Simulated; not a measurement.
Run report: Mo, geometry relaxation (part 1 of 2)

- system: Mo (slab, 6 atoms in the cell)
- method: DFT PBE, scalar-relativistic, plane waves, PAW, PAW set soft_1, no spin polarisation

The structure derives from an entry of the Crystallography Open Database. The input holds or restrains some coordinates. Figures and captions count atoms from 1; the log counts them from 0 in places.

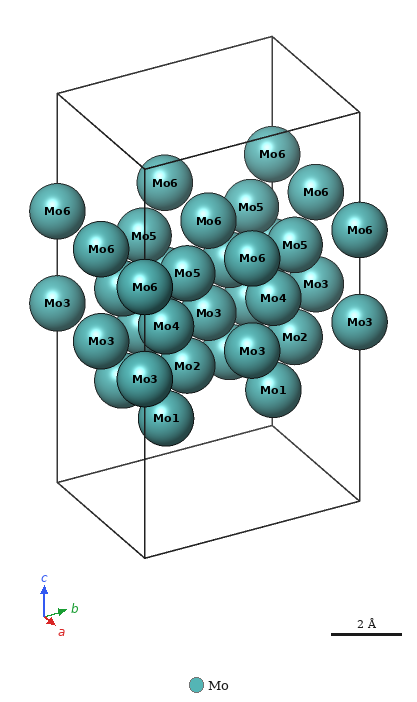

The input geometry (spheres-only view of the 2 × 2 repeat of the cell, with the vacuum cut short, seen slightly off an axis; atoms are numbered from 1 in the order of the input). An atom can appear more than once, as a periodic image.

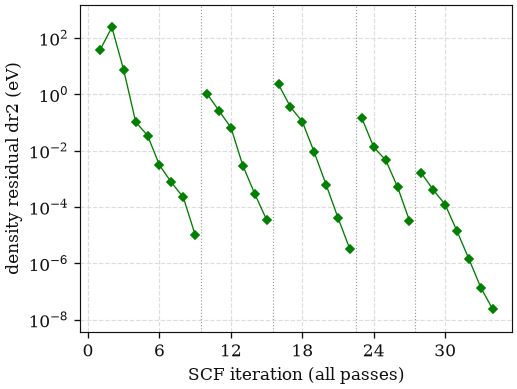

Convergence of the self-consistent field: density residual dr2 against the SCF iteration. The dotted lines part the SCF passes of the relaxation: geometry steps, rejected trials and re-solves on a re-selected basis. The 5 passes take 5 to 9 iterations each, 34 in all.

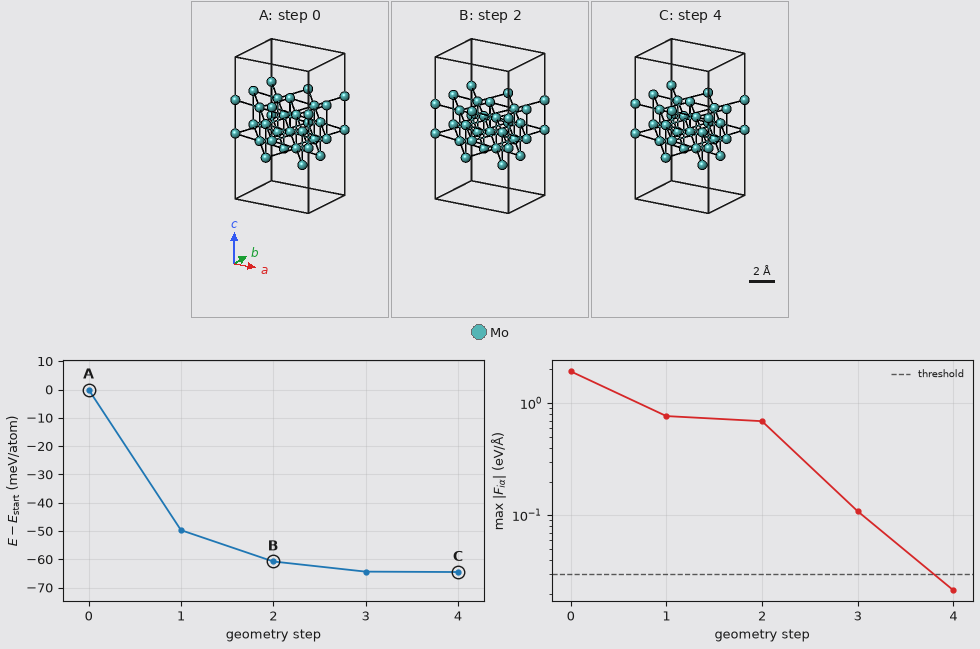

Frames of the restrained relaxation (ball-and-stick view of the 2 × 2 repeat of the cell, with the vacuum cut short, seen slightly off an axis) above the curves, on which the letters mark them (the first geometry is step 0 here and step 1 in the log).

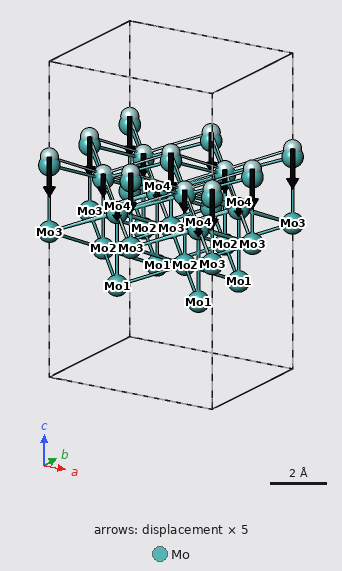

Start (faint) and end (solid) with the displacements as black arrows, magnified 5 times (ball-and-stick view of the 2 × 2 repeat of the cell, with the vacuum cut short, seen slightly off an axis). The atom that moves furthest is Mo6 (0.30 Å). The cell doesn't change. Distances before and after: Mo3–Mo6 2.737 → 2.435 Å, Mo2–Mo5 2.737 → 2.556 Å, Mo1–Mo4 2.737 → 2.657 Å, Mo5–Mo6 2.737 → 2.699 Å. Among the angles that change: Mo3–Mo6–Mo5 70.5° → 73.0°, Mo5–Mo6–Mo5 109.5° → 111.8°. The energy falls by 64.5 meV per atom in 4 geometry steps. Largest force component left free by the constraints: 1.9 eV/Å at the start, 0.021 eV/Å at the end. (Atoms are counted from 1 in the order of the input.)

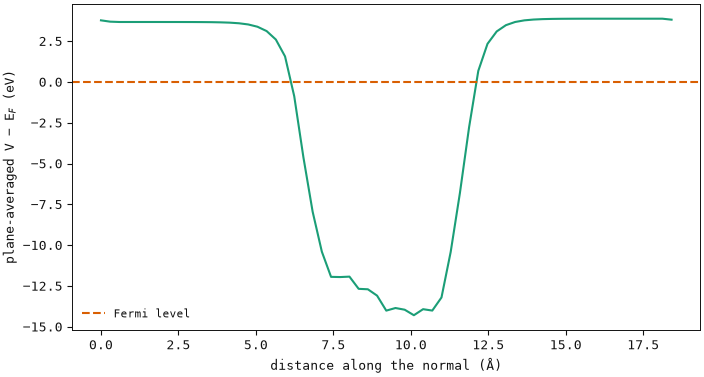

Plane average of the electrostatic potential energy of an electron across the cell, from the Fermi level. The vacuum level lies 3.88 eV above the Fermi level on the upper side and 3.67 eV on the lower.

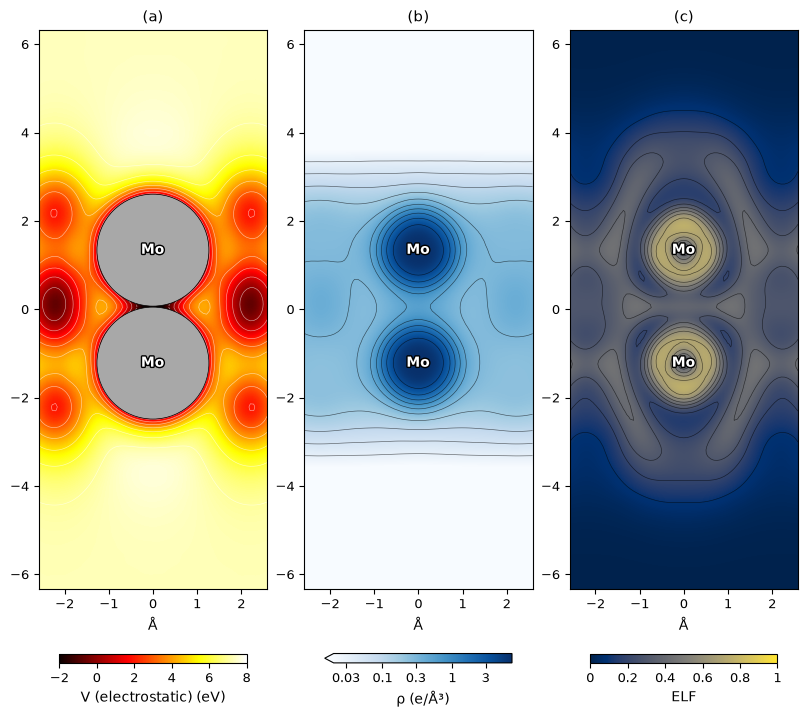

(a) electrostatic potential (local pseudopotential plus Hartree) felt by an electron; (b) valence charge density (pseudo); (c) electron localisation function on the (010) plane of the calculation cell, a cut from vacuum to vacuum. Grey discs, where drawn, cover atomic cores. The section cuts through Mo sites. Mo–Mo (2.56 Å): ρ is about 0.54 e/Å³ halfway; the ELF is about 0.40 at the midpoint (nearly free electrons, as in a simple metal). The density dies away to nearly zero in the vacuum. The strong features right at Mo lie inside the PAW spheres (semicore, d or f shells) and say nothing about bonding. The fields are those of the smooth PAW valence density.

These pictures come from the run below.

Input file
```yaml
crystal:
  lattice:
    - [4.4695765303, 0.0, 0.0]
    - [-2.2347882651, 3.8707668194, 0.0]
    - [0.0, 0.0, 18.561742444]
  atoms:
    - { symbol: Mo, position: [0.6666666667, 0.3333333333, 0.3771197678] }
    - { symbol: Mo, position: [0.3333333333, 0.6666666667, 0.4262718607] }
    - { symbol: Mo, position: [0.0, 0.0, 0.4754239536] }
    - { symbol: Mo, position: [0.6666666667, 0.3333333333, 0.5245760464] }
    - { symbol: Mo, position: [0.3333333333, 0.6666666667, 0.5737281393] }
    - { symbol: Mo, position: [0.0, 0.0, 0.6228802322] }
basis:
  ecutwfc: 420
kpoints:
  mp_grid: { grid: [9, 9, 1] }
hamiltonian:
  xc: pbe
  pseudopotentials: { kind: paw, paw: { folder: soft_1 } }
scf:
  occupations: { method: gaussian, width: 0.1 }
output:
  forces: true
  eigenvalues: true
  write_density: true
  write_potential: true
  elf: true
  volumetric_format: npy
relax:
  adjacent_minimum: "off"
  f_tol: 0.03
  max_steps: 50
  constraints: [{ sites: [0, 1, 2] }]
efield:
  axis: 3
  dipole_correction: true
  ramp_width: 0.04
```

Launch command:
```bash
dft run input.yaml --threads 2 --pin off --max-ram 6144MiB --backend cpu --events-out ev --progress --plain --runs-dir out
```

The program's output
```
Engine: dft, aarch64-unknown-linux-gnu
Pseudopotentials: kind: paw
Pseudopotential: Mo, paw, valence charge 14, recommended cutoff 420 eV (normal), [file]
Functional definition: PBE
  parameter kappa = 0.804
  parameter beta = 0.06672455060314922
  exchange = pbe_x(kappa = kappa, mu = beta*pi^2/3)
  correlation = pbe_c(beta = beta)
Crystal: 6 atoms, lattice volume = 321.131 Å³
Basis set: ecut = 420 eV, 6273 PW (Γ), exchange–correlation on 60×60×250 points (8 copies of the dense FFT grid, shifted against one another)
Bands: 51, of which v1, the nominal top of the filled ones, is band 42 counted from 1 (41 counted from 0)
Symmetry: 6 space group operations
k-points: 12 of 81 (time reversal used)
Non-local potential: Mo, projectors of the file, l = 0: 3, l = 1: 2, l = 2: 2, l = 3: 1
PAW form: soft (Blöchl's): semilocal exchange-correlation on the pseudo side does not see the compensation charge
PAW one-centre angular grid: Mo, 590 points (default); XC on 64 Gauss nodes
Initial density: superposition of atomic densities (neutral atoms: chi_scale 0, normalization atom)
Initial wavefunctions: pseudopotential atomic-orbital guess
Functional: x = pbe(κ = 0.804, μ = 0.2195149727645171), c = pbe(β = 0.06672455060314922)
SCF iter   1: F=—  HF=-29734.932453 eV  |F-HF|=—  |Δ(HF+E_count)|=         —  Δρ=5.93e-2  dr2=3.72e1  ethr=3.10e-3  p=0.000 e·Å  D=1.14e-14 V/Å  ΔV_dip=-0.00 eV  dr2_dipole=7.26e-10  V_vac-E_F(+/−)=5.68/5.68 eV  ⟨swp⟩=10.1  Hψ=2936  notcnv=0
efield: sawtooth ramp at fractional position 0.9800 (placed from the atoms, in the widest stretch of the axis that holds none; the zero of the levels goes with the place), width 0.0400; the density the first Hamiltonian is built on has a dipole p = 0.000 e·Å; the dipole correction subtracts the counter field D = 1.14e-14 V/Å, which shifts the + side's vacuum level by -0.00 eV against the − side's; the planar-averaged density in the ramp window peaks in size at 3.6e-6 e/Å³
preconditioner: auto → LDOS  [metal: Δε(μ)=0.087 eV  Ē_g=3.941 eV  σ=0.100 eV  W_gap=0.44  n_scr=66 (ndim 8)  ℏωp=12.4 eV  f_vac=0.566  D(μ)=3.09/eV (n_scr^D=6)  β→1.0]
SCF iter   2: F=—  HF=-29744.804658 eV  |F-HF|=—  |Δ(HF+E_count)|=    9.87e0  Δρ=1.11e-1  dr2=2.41e2  ethr=3.10e-3  p=-0.000 e·Å  D=-6.24e-5 V/Å  ΔV_dip=0.00 eV  dr2_dipole=7.79e-8  V_vac-E_F(+/−)=1.80/1.80 eV  ⟨swp⟩=5.2  Hψ=1700  notcnv=0  defer=29  recentre
SCF iter   3: F=—  HF=-29729.815065 eV  |F-HF|=—  |Δ(HF+E_count)|=    1.50e1  Δρ=2.43e-2  dr2=7.09e0  ethr=3.10e-3  p=-0.000 e·Å  D=-8.35e-6 V/Å  ΔV_dip=0.00 eV  dr2_dipole=5.09e-9  V_vac-E_F(+/−)=4.83/4.83 eV  ⟨swp⟩=4.4  Hψ=1682  notcnv=0  defer=27
SCF iter   4: F=—  HF=-29729.022845 eV  |F-HF|=—  |Δ(HF+E_count)|=   7.92e-1  Δρ=4.75e-3  dr2=1.05e-1  ethr=3.10e-3  p=-0.000 e·Å  D=-3.59e-6 V/Å  ΔV_dip=0.00 eV  dr2_dipole=2.25e-8  V_vac-E_F(+/−)=3.95/3.95 eV  ⟨swp⟩=3.2  Hψ=1035  notcnv=0  defer=27
SCF iter   5: F=—  HF=-29729.012803 eV  |F-HF|=—  |Δ(HF+E_count)|=   1.00e-2  Δρ=1.57e-3  dr2=3.44e-2  ethr=1.25e-4  p=-0.000 e·Å  D=-1.74e-6 V/Å  ΔV_dip=0.00 eV  dr2_dipole=4.54e-12  V_vac-E_F(+/−)=3.83/3.83 eV  ⟨swp⟩=3.4  Hψ=1373  notcnv=0  defer=27
SCF iter   6: F=—  HF=-29729.010272 eV  |F-HF|=—  |Δ(HF+E_count)|=   2.53e-3  Δρ=6.58e-4  dr2=3.06e-3  ethr=4.10e-5  p=-0.000 e·Å  D=-3.56e-7 V/Å  ΔV_dip=0.00 eV  dr2_dipole=8.58e-10  V_vac-E_F(+/−)=3.80/3.80 eV  ⟨swp⟩=2.1  Hψ=795  notcnv=0  defer=27
SCF iter   7: F=—  HF=-29729.010634 eV  |F-HF|=—  |Δ(HF+E_count)|=   3.61e-4  Δρ=2.19e-4  dr2=7.51e-4  ethr=3.64e-6  p=0.000 e·Å  D=4.69e-7 V/Å  ΔV_dip=-0.00 eV  dr2_dipole=3.68e-11  V_vac-E_F(+/−)=3.77/3.77 eV  ⟨swp⟩=2.0  Hψ=832  notcnv=0  defer=27
SCF iter   8: F=—  HF=-29729.010638 eV  |F-HF|=—  |Δ(HF+E_count)|=   4.69e-6  Δρ=1.14e-4  dr2=2.20e-4  ethr=8.94e-7  p=0.000 e·Å  D=4.17e-7 V/Å  ΔV_dip=-0.00 eV  dr2_dipole=1.03e-10  V_vac-E_F(+/−)=3.75/3.75 eV  ⟨swp⟩=1.9  Hψ=643  notcnv=0  defer=27
SCF iter   9: F=-29729.010626 eV  HF=-29729.010631 eV  |F-HF|=5.00e-6  |Δ(HF+E_count)|=   7.29e-6  Δρ=2.61e-5  dr2=1.02e-5  ethr=2.68e-8  p=0.000 e·Å  D=3.34e-7 V/Å  ΔV_dip=-0.00 eV  dr2_dipole=2.66e-11  V_vac-E_F(+/−)=3.74/3.74 eV  ⟨swp⟩=22.9  Hψ=6476  notcnv=0
SCF 1 converged in 9 iterations: F = -29729.010626 eV  dr2 = 1.02e-5
  greatest PAW one-centre occupation: 0.999 electrons in one spin orbital (limit 2), on the Mo atom at site 4 (counted from 0), in its partial waves of l = 0
relax step   1: F+E_penalty+E_count = -29729.01062606 eV  Δ(F+E_penalty+E_count) = +0.000e0 eV  max|allowed force component| = 1.923e0 eV/Å  Δτ_max = 0.0000 Å  (9 SCF iters, dr2 threshold 2.25e-5 eV, accepted)
Initial density: handed on by an earlier stage of this run
Initial wavefunctions: those handed on with the density
iter 1 solved again at ethr=1.43e-3 eV; its pass at ethr=3.10e-3 eV (dr2=1.20e0 eV) is discarded
SCF iter   1: F=—  HF=-29729.385452 eV  |F-HF|=—  |Δ(HF+E_count)|=         —  Δρ=1.23e-2  dr2=1.04e0  ethr=1.43e-3  p=0.000 e·Å  D=3.21e-7 V/Å  ΔV_dip=-0.00 eV  dr2_dipole=6.38e-2  V_vac-E_F(+/−)=3.75/3.75 eV  ⟨swp⟩=1.2  Hψ=1996  notcnv=0  defer=20
efield: sawtooth ramp at fractional position 0.9800 (handed on by an earlier solve), width 0.0400; the density the first Hamiltonian is built on has a dipole p = 0.000 e·Å; the dipole correction subtracts the counter field D = 3.21e-7 V/Å, which shifts the + side's vacuum level by -0.00 eV against the − side's; the planar-averaged density in the ramp window peaks in size at 4.0e-6 e/Å³
preconditioner: auto → LDOS  [metal: Δε(μ)=0.021 eV  Ē_g=3.448 eV  σ=0.100 eV  W_gap=0.12  n_scr=66 (ndim 8)  ℏωp=12.4 eV  f_vac=0.585  D(μ)=9.51/eV (n_scr^D=66)  β→1.0]
SCF iter   2: F=—  HF=-29729.328256 eV  |F-HF|=—  |Δ(HF+E_count)|=   5.72e-2  Δρ=6.27e-3  dr2=2.62e-1  ethr=1.24e-3  p=-0.006 e·Å  D=-3.25e-3 V/Å  ΔV_dip=0.06 eV  dr2_dipole=3.95e-3  V_vac-E_F(+/−)=3.79/3.73 eV  ⟨swp⟩=2.5  Hψ=879  notcnv=0  defer=20
SCF iter   3: F=—  HF=-29729.313755 eV  |F-HF|=—  |Δ(HF+E_count)|=   1.45e-2  Δρ=2.84e-3  dr2=6.64e-2  ethr=3.12e-4  p=-0.010 e·Å  D=-5.63e-3 V/Å  ΔV_dip=0.10 eV  dr2_dipole=3.80e-3  V_vac-E_F(+/−)=3.83/3.73 eV  ⟨swp⟩=3.1  Hψ=1019  notcnv=0  defer=20
SCF iter   4: F=—  HF=-29729.308860 eV  |F-HF|=—  |Δ(HF+E_count)|=   4.89e-3  Δρ=6.29e-4  dr2=2.98e-3  ethr=7.91e-5  p=-0.012 e·Å  D=-7.03e-3 V/Å  ΔV_dip=0.13 eV  dr2_dipole=6.41e-5  V_vac-E_F(+/−)=3.85/3.72 eV  ⟨swp⟩=1.8  Hψ=764  notcnv=0  defer=20
SCF iter   5: F=—  HF=-29729.308671 eV  |F-HF|=—  |Δ(HF+E_count)|=   1.90e-4  Δρ=1.80e-4  dr2=2.97e-4  ethr=3.55e-6  p=-0.015 e·Å  D=-8.37e-3 V/Å  ΔV_dip=0.16 eV  dr2_dipole=6.81e-6  V_vac-E_F(+/−)=3.87/3.72 eV  ⟨swp⟩=2.0  Hψ=818  notcnv=0  defer=20
SCF iter   6: F=-29729.308665 eV  HF=-29729.308688 eV  |F-HF|=2.34e-5  |Δ(HF+E_count)|=   1.73e-5  Δρ=6.44e-5  dr2=3.50e-5  ethr=1.19e-7  p=-0.017 e·Å  D=-9.45e-3 V/Å  ΔV_dip=0.18 eV  dr2_dipole=1.63e-6  V_vac-E_F(+/−)=3.89/3.72 eV  ⟨swp⟩=22.6  Hψ=6690  notcnv=0
SCF 2 converged in 6 iterations: F = -29729.308665 eV  dr2 = 3.50e-5
relax step   2: F+E_penalty+E_count = -29729.30866452 eV  Δ(F+E_penalty+E_count) = -2.980e-1 eV  max|allowed force component| = 7.671e-1 eV/Å  Δτ_max = 0.1960 Å  (6 SCF iters, dr2 threshold 1.00e-4 eV, accepted)
iter 1 solved again at ethr=3.01e-3 eV; its pass at ethr=3.10e-3 eV (dr2=2.53e0 eV) is discarded
```

Cost: a run of the PBE relaxation behind this (6 atoms in its input) took 1.9 min of wall time on 2 threads of Arm Neoverse N1, with a peak memory of 0.58 GiB. The host was shared with other jobs. The program was a development build.
